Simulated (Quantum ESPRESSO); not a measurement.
## Electronic-structure run of Ag

Ag (Fm-3m, 1 atom in the cell), computed with Kohn-Sham DFT of a periodic cell, revTPSS, SG15 PBE 1.2, no spin polarisation (Quantum ESPRESSO 7.5).

The structure derives from an entry of the Crystallography Open Database.

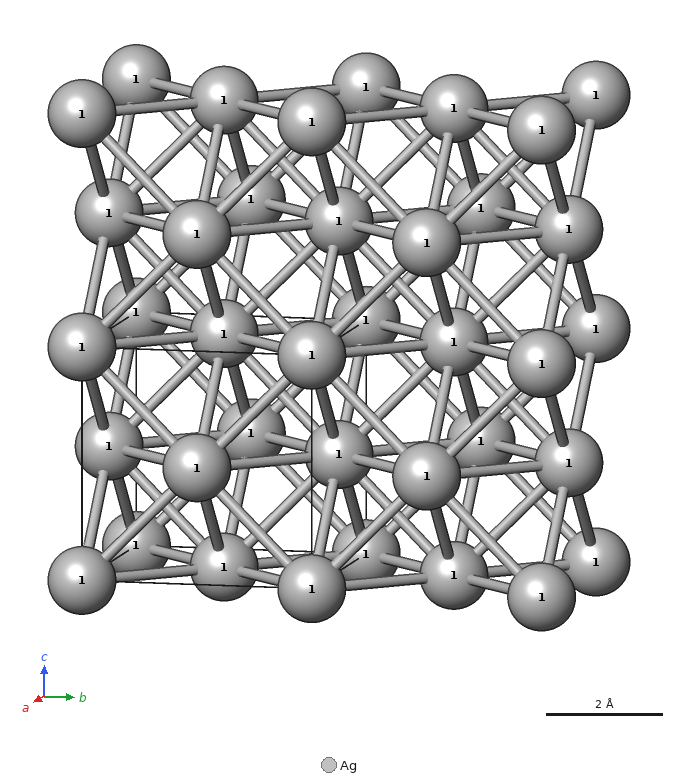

Fig. 1: The structure (ball-and-stick view of the cell 4 times as large as that of the calculation, set on its symmetry axes, repeated 1 × 2 × 2, seen slightly off an axis; atoms are numbered from 1 in the order of the input). An atom can appear more than once, as a periodic image.

Input
```
&CONTROL
  calculation = 'scf'
  prefix = 'pwscf'
  outdir = './tmp'
  pseudo_dir = './pseudo'
  tprnfor = .true.
  tstress = .true.
  disk_io = 'low'
/
&SYSTEM
  ibrav = 0
  nat = 1
  ntyp = 1
  ecutwfc = 70
  nbnd = 16
  input_dft = 'XC-000I-000I-000I-000I-212L-241L'
  occupations = 'smearing'
  smearing = 'fd'
  degauss = 0.00367493
  nosym = .true.
/
&ELECTRONS
  conv_thr = 1d-08
  electron_maxstep = 120
  mixing_beta = 0.5
/
ATOMIC_SPECIES
Ag   107.8682 Ag_ONCV_PBE-1.2.upf
CELL_PARAMETERS angstrom
   0.0000000000    2.0427500000    2.0427500000
   2.0427500000    0.0000000000    2.0427500000
   2.0427500000    2.0427500000    0.0000000000
ATOMIC_POSITIONS angstrom
Ag     0.0000000000    0.0000000000    0.0000000000
K_POINTS automatic
8 8 8 0 0 0
```

File bands.in
```
&CONTROL
  calculation = 'bands'
  prefix = 'pwscf'
  outdir = './tmp'
  pseudo_dir = './pseudo'
  disk_io = 'low'
  verbosity = 'high'
/
&SYSTEM
  ibrav = 0
  nat = 1
  ntyp = 1
  ecutwfc = 70
  nbnd = 16
  input_dft = 'XC-000I-000I-000I-000I-212L-241L'
  occupations = 'smearing'
  smearing = 'fd'
  degauss = 0.00367493
  nosym = .true.
/
&ELECTRONS
  conv_thr = 1d-08
  electron_maxstep = 120
  mixing_beta = 0.5
  diago_full_acc = .true.
  startingwfc = 'random'
/
ATOMIC_SPECIES
Ag   107.8682 Ag_ONCV_PBE-1.2.upf
CELL_PARAMETERS angstrom
   0.0000000000    2.0427500000    2.0427500000
   2.0427500000    0.0000000000    2.0427500000
   2.0427500000    2.0427500000    0.0000000000
ATOMIC_POSITIONS angstrom
Ag     0.0000000000    0.0000000000    0.0000000000
K_POINTS crystal
60
 0.0000000000  0.0000000000  0.0000000000 1
 0.0625000000  0.0000000000  0.0625000000 1
 0.1250000000  0.0000000000  0.1250000000 1
 0.1875000000  0.0000000000  0.1875000000 1
 0.2500000000  0.0000000000  0.2500000000 1
 0.3125000000  0.0000000000  0.3125000000 1
 0.3750000000  0.0000000000  0.3750000000 1
 0.4375000000  0.0000000000  0.4375000000 1
 0.5000000000  0.0000000000  0.5000000000 1
 0.5000000000  0.0625000000  0.5625000000 1
 0.5000000000  0.1250000000  0.6250000000 1
 0.5000000000  0.1875000000  0.6875000000 1
 0.5000000000  0.2500000000  0.7500000000 1
 0.4375000000  0.3125000000  0.7500000000 1
 0.3750000000  0.3750000000  0.7500000000 1
 0.3375000000  0.3375000000  0.6750000000 1
 0.3000000000  0.3000000000  0.6000000000 1
 0.2625000000  0.2625000000  0.5250000000 1
 0.2250000000  0.2250000000  0.4500000000 1
 0.1875000000  0.1875000000  0.3750000000 1
 0.1500000000  0.1500000000  0.3000000000 1
 0.1125000000  0.1125000000  0.2250000000 1
 0.0750000000  0.0750000000  0.1500000000 1
 0.0375000000  0.0375000000  0.0750000000 1
 0.0000000000  0.0000000000  0.0000000000 1
 0.0625000000  0.0625000000  0.0625000000 1
 0.1250000000  0.1250000000  0.1250000000 1
 0.1875000000  0.1875000000  0.1875000000 1
 0.2500000000  0.2500000000  0.2500000000 1
 0.3125000000  0.3125000000  0.3125000000 1
 0.3750000000  0.3750000000  0.3750000000 1
 0.4375000000  0.4375000000  0.4375000000 1
 0.5000000000  0.5000000000  0.5000000000 1
 0.5250000000  0.4500000000  0.5250000000 1
 0.5500000000  0.4000000000  0.5500000000 1
 0.5750000000  0.3500000000  0.5750000000 1
 0.6000000000  0.3000000000  0.6000000000 1
 0.6250000000  0.2500000000  0.6250000000 1
 0.5833333333  0.2500000000  0.6666666667 1
 0.5416666667  0.2500000000  0.7083333333 1
 0.5000000000  0.2500000000  0.7500000000 1
 0.5000000000  0.2857142857  0.7142857143 1
 0.5000000000  0.3214285714  0.6785714286 1
 0.5000000000  0.3571428571  0.6428571429 1
 0.5000000000  0.3928571429  0.6071428571 1
 0.5000000000  0.4285714286  0.5714285714 1
 0.5000000000  0.4642857143  0.5357142857 1
 0.5000000000  0.5000000000  0.5000000000 1
 0.4821428571  0.4821428571  0.5357142857 1
 0.4642857143  0.4642857143  0.5714285714 1
 0.4464285714  0.4464285714  0.6071428571 1
 0.4285714286  0.4285714286  0.6428571429 1
 0.4107142857  0.4107142857  0.6785714286 1
 0.3928571429  0.3928571429  0.7142857143 1
 0.3750000000  0.3750000000  0.7500000000 1
 0.6250000000  0.2500000000  0.6250000000 1
 0.5937500000  0.1875000000  0.5937500000 1
 0.5625000000  0.1250000000  0.5625000000 1
 0.5312500000  0.0625000000  0.5312500000 1
 0.5000000000  0.0000000000  0.5000000000 1
```

Run as:
```bash
OMP_NUM_THREADS=1 pw.x -in pw.in > pw.out
OMP_NUM_THREADS=1 pw.x -in bands.in > bands.out
```

What the program printed
```
This program is part of the open-source Quantum ESPRESSO suite
     for quantum simulation of materials; please cite
         "P. Giannozzi et al., J. Phys.:Condens. Matter 21 395502 (2009);
         "P. Giannozzi et al., J. Phys.:Condens. Matter 29 465901 (2017);
         "P. Giannozzi et al., J. Chem. Phys. 152 154105 (2020);
          URL
     in publications or presentations arising from this work. More details at

     IMPORTANT: XC functional enforced from input :
     Exchange-correlation= XC-000I-000I-000I-000I-212L-241L
                           (   0   0   0   0   0 212 241)
     Any further DFT definition will be discarded
     Please, verify this is what you really want

     G-vector sticks info
     --------------------
     sticks:   dense  smooth     PW     G-vecs:    dense   smooth      PW
     Sum         583     583    187                 9185     9185    1687

     Using Slab Decomposition

     bravais-lattice index     =            0
     lattice parameter (alat)  =       5.4592  a.u.
     unit-cell volume          =     115.0462 (a.u.)^3
     number of atoms/cell      =            1
     number of atomic types    =            1
     number of electrons       =        19.00
     number of Kohn-Sham states=           16
     kinetic-energy cutoff     =      70.0000  Ry
     charge density cutoff     =     280.0000  Ry
     scf convergence threshold =      1.0E-08
     mixing beta               =       0.5000
     number of iterations used =            8  plain     mixing
     Exchange-correlation= XC-000I-000I-000I-000I-212L-241L
                           (   0   0   0   0   0 212 241)

     celldm(1)=   5.459201  celldm(2)=   0.000000  celldm(3)=   0.000000
     celldm(4)=   0.000000  celldm(5)=   0.000000  celldm(6)=   0.000000

     crystal axes: (cart. coord. in units of alat)
               a(1) = (   0.000000   0.707107   0.707107 )
               a(2) = (   0.707107   0.000000   0.707107 )
               a(3) = (   0.707107   0.707107   0.000000 )

     reciprocal axes: (cart. coord. in units 2 pi/alat)
               b(1) = ( -0.707107  0.707107  0.707107 )
               b(2) = (  0.707107 -0.707107  0.707107 )
               b(3) = (  0.707107  0.707107 -0.707107 )

     PseudoPot. # 1 for Ag read from file:
     Ag_ONCV_PBE-1.2.upf
     Pseudo is Norm-conserving, Zval = 19.0
     Generated using ONCVPSP code by D. R. Hamann
     Using radial grid of  602 points,  6 beta functions with:
                l(1) =   0
                l(2) =   0
                l(3) =   1
                l(4) =   1
                l(5) =   2
                l(6) =   2

     atomic species   valence    mass     pseudopotential
     Ag               19.00   107.86820     Ag( 1.00)

     No symmetry found

   Cartesian axes

     site n.     atom                  positions (alat units)
         1        Ag     tau(   1) = (   0.0000000   0.0000000   0.0000000  )

     number of k points=   260  Fermi-Dirac smearing, width (Ry)=  0.0037

     Number of k-points >= 100: set verbosity='high' to print them.

     Dense  grid:     9185 G-vectors     FFT dimensions: (  30,  30,  30)

     WARNING: libxc functional with ID  212 depends
      on external parameters: check the user_guide of
      QE if you need to modify them or to check their
      default values.

     WARNING: libxc functional with ID  241 depends
      on external parameters: check the user_guide of
      QE if you need to modify them or to check their
      default values.

     Initial potential from superposition of free atoms

     starting charge      18.9609, renormalised to      19.0000
     Starting wfcs are random

     Self-consistent Calculation

     iteration #  1     ecut=    70.00 Ry     beta= 0.50
     Davidson diagonalization with overlap
     ethr =  1.00E-02,  avg # of iterations =  7.8

     total energy              =    -287.29439884 Ry
     estimated scf accuracy    <      23.94839607 Ry

     iteration #  2     ecut=    70.00 Ry     beta= 0.50
     Davidson diagonalization with overlap
     ethr =  1.00E-02,  avg # of iterations =  1.0

     total energy              =    -287.36869700 Ry
     estimated scf accuracy    <       5.99860781 Ry

     iteration #  3     ecut=    70.00 Ry     beta= 0.50
     Davidson diagonalization with overlap
     ethr =  1.00E-02,  avg # of iterations =  1.0

     total energy              =    -287.37082277 Ry
     estimated scf accuracy    <       0.01267856 Ry

     iteration #  4     ecut=    70.00 Ry     beta= 0.50
     Davidson diagonalization with overlap
     ethr =  6.67E-05,  avg # of iterations =  2.2

     total energy              =    -287.37130708 Ry
     estimated scf accuracy    <       0.00156327 Ry

     iteration #  5     ecut=    70.00 Ry     beta= 0.50
     Davidson diagonalization with overlap
     ethr =  8.23E-06,  avg # of iterations =  1.7

     total energy              =    -287.37130727 Ry
     estimated scf accuracy    <       0.00046237 Ry

     iteration #  6     ecut=    70.00 Ry     beta= 0.50
     Davidson diagonalization with overlap
     ethr =  2.43E-06,  avg # of iterations =  1.5

     total energy              =    -287.37131388 Ry
     estimated scf accuracy    <       0.00000191 Ry

     iteration #  7     ecut=    70.00 Ry     beta= 0.50
     Davidson diagonalization with overlap
     ethr =  1.01E-08,  avg # of iterations =  1.3

     total energy              =    -287.37131402 Ry
     estimated scf accuracy    <       0.00000017 Ry

     iteration #  8     ecut=    70.00 Ry     beta= 0.50
     Davidson diagonalization with overlap
     ethr =  8.72E-10,  avg # of iterations =  1.3

     total energy              =    -287.37131402 Ry
     estimated scf accuracy    <       0.00000034 Ry

     iteration #  9     ecut=    70.00 Ry     beta= 0.50
     Davidson diagonalization with overlap
     ethr =  8.72E-10,  avg # of iterations =  1.0

     total energy              =    -287.37131402 Ry
     estimated scf accuracy    <       0.00000011 Ry

     iteration # 10     ecut=    70.00 Ry     beta= 0.50
     Davidson diagonalization with overlap
     ethr =  5.84E-10,  avg # of iterations =  1.0

     End of self-consistent calculation

     Number of k-points >= 100: set verbosity='high' to print the bands.

     the Fermi energy is    17.6749 ev

!    total energy              =    -287.37131402 Ry
     estimated scf accuracy    <          9.3E-10 Ry
     smearing contrib. (-TS)   =      -0.00029264 Ry
     internal energy E=F+TS    =    -287.37102138 Ry

     The total energy is F=E-TS. E is the sum of the following terms:
     one-electron contribution =    -110.98601350 Ry
     hartree contribution      =      64.84971239 Ry
     xc contribution           =     -26.85218853 Ry
     ewald contribution        =    -214.38253174 Ry

     convergence has been achieved in  10 iterations

     Forces acting on atoms (cartesian axes, Ry/au):

     atom    1 type  1   force =     0.00000000    0.00000000    0.00000000

     Total force =     0.000000     Total SCF correction =     0.000001

     Computing stress (Cartesian axis) and pressure

          total   stress  (Ry/bohr**3)                   (kbar)     P=      -22.83
  -0.00015520   0.00000000   0.00000000          -22.83        0.00        0.00
   0.00000000  -0.00015520   0.00000000            0.00      -22.83        0.00
   0.00000000   0.00000000  -0.00015520            0.00        0.00      -22.83

=------------------------------------------------------------------------------=
   JOB DONE.
=------------------------------------------------------------------------------=
```

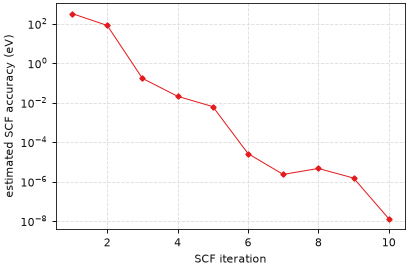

Fig. 2: Convergence of the self-consistent field: estimated SCF accuracy against the iteration. The field takes 10 iterations in all.

Summary

```json
{"quantity": "outcome", "value": "converged"}
{"quantity": "space group (tolerance 0.01 Å)", "value": "Fm-3m (225)"}
{"quantity": "electrons treated", "value": "19"}
{"quantity": "free energy", "value": "−3909.8859 eV"}
{"quantity": "Fermi energy", "value": "17.675 eV"}
{"quantity": "gap on the k-point mesh", "value": "none (metallic)"}
{"quantity": "pressure", "value": "−2.28 GPa"}
{"quantity": "largest force (length of the vector)", "value": "under 0.001 eV/Å"}
{"quantity": "hardware", "value": "1 thread of Arm Neoverse V1, 24 GiB of memory available, shared host"}
{"quantity": "wall time", "value": "4.6 min"}
{"quantity": "peak memory", "value": "0.11 GiB"}
```

Notes

Further notes kept with the run: potentials made for another functional. Points of doubt noted for this run: coarse mesh; potentials made for another functional.
